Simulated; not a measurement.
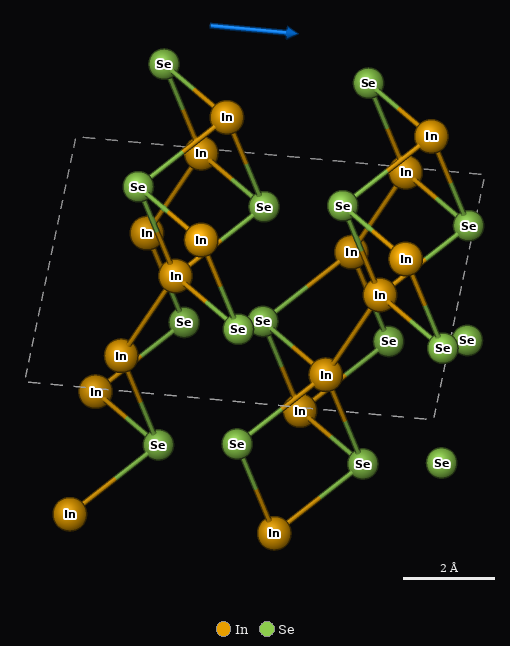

A scan of solid InSe (C2/m): the crystal above a cut along the (1 0 0) plane of the conventional cell (between a plane of In below and one of In above, 2.51 Å apart) is slid rigidly by fractions of an in-plane lattice vector 4.56 Å long (a generalised stacking fault). One cut stands in each cell, which starts 11.0 Å high; nothing is relaxed, and the dashed outline marks the cut, the arrow on top the direction of slip. The picture shows the perfect crystal around the cut (dashed). The picture is a ball-and-stick view of the layers on both sides of the cut, seen obliquely from above.

All numbers below come from DFT PBEsol, scalar-relativistic, plane waves, PAW. (plane-wave cutoff 420 eV; k-point mesh 6 × 7 × 3; occupations gaussian; smearing width 0.05 eV; no spin polarisation). Energies (free energies at the smearing named) are counted from the relaxed crystal.

Input file:
```yaml
crystal:
  lattice:
    - [1.6051187225, 0.0, -4.2720903381]
    - [0.0, 4.1105485099, 0.0]
    - [10.1447341905, 0.0, 4.2615005583]
  atoms:
    - { symbol: In, position: [0.856748731, 0.0, 0.8858026583] }
    - { symbol: In, position: [0.356748731, 0.5, 0.3858026583] }
    - { symbol: In, position: [0.143251269, 0.0, 0.1141973417] }
    - { symbol: In, position: [0.643251269, 0.5, 0.6141973417] }
    - { symbol: Se, position: [0.0172344494, 0.0, 0.6547212196] }
    - { symbol: Se, position: [0.5172344494, 0.5, 0.1547212196] }
    - { symbol: Se, position: [0.9827655506, 0.0, 0.3452787804] }
    - { symbol: Se, position: [0.4827655506, 0.5, 0.8452787804] }
basis:
  ecutwfc: 420
kpoints:
  mp_grid: { grid: [6, 7, 3] }
hamiltonian:
  xc: pbesol
scf:
  occupations: { method: gaussian, width: 0.05 }
output:
  forces: true
  stress: true
  eigenvalues: true
```

Launched with:
```bash
dft run input.yaml --threads 2 --pin off --max-ram 5120MiB --backend cpu --events-out ev --progress --plain --runs-dir out
```

Question: What energies does the calculation give (the slip: 0.00, 0.10, 0.20, 0.30, 0.40, 0.50, 0.60, 0.70, 0.80, 0.90, 1.00)?

Answer:
```tsv
slip (fraction of the lattice vector)	γ (mJ/m²)
0.00	0
0.10	125
0.20	453
0.30	864
0.40	1110
0.50	1107
0.60	941
0.70	710
0.80	409
0.90	122
1.00	0
```

Points that are alike by symmetry were computed once.

The curve starts and ends at zero, since a full lattice vector restores the crystal. Its highest computed point is 1110 mJ/m² at slip 0.40, which the unstable stacking-fault energy of this rigid path equals or slightly exceeds. No local minimum shows among the points, so there is no metastable fault on this line. The path isn't symmetric about half-way. Relaxation across the fault would lower the values. The band gap on the mesh, 0.82 eV in the reference, closes at 0.30, 0.40, 0.50, 0.60.

As a plot (hollow markers are points alike by symmetry):

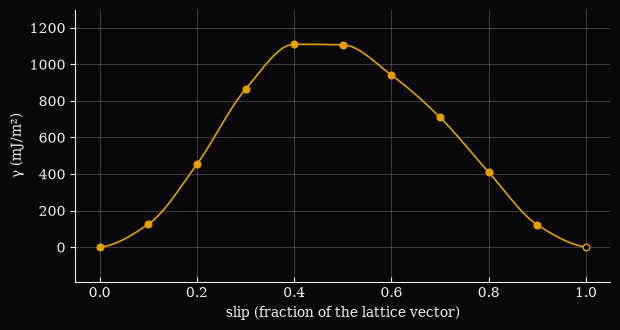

Limits of the set-up: without a dispersion correction the spacing of layers or molecules that only dispersion holds together is unreliable.

Cost: 10 of the runs behind this (PBEsol single point; inputs of 8 atoms) needed 19 to 25 s of wall time each (median 22 s), on 2 threads of Arm Neoverse V1. The hosts were shared, and the program was a development build.
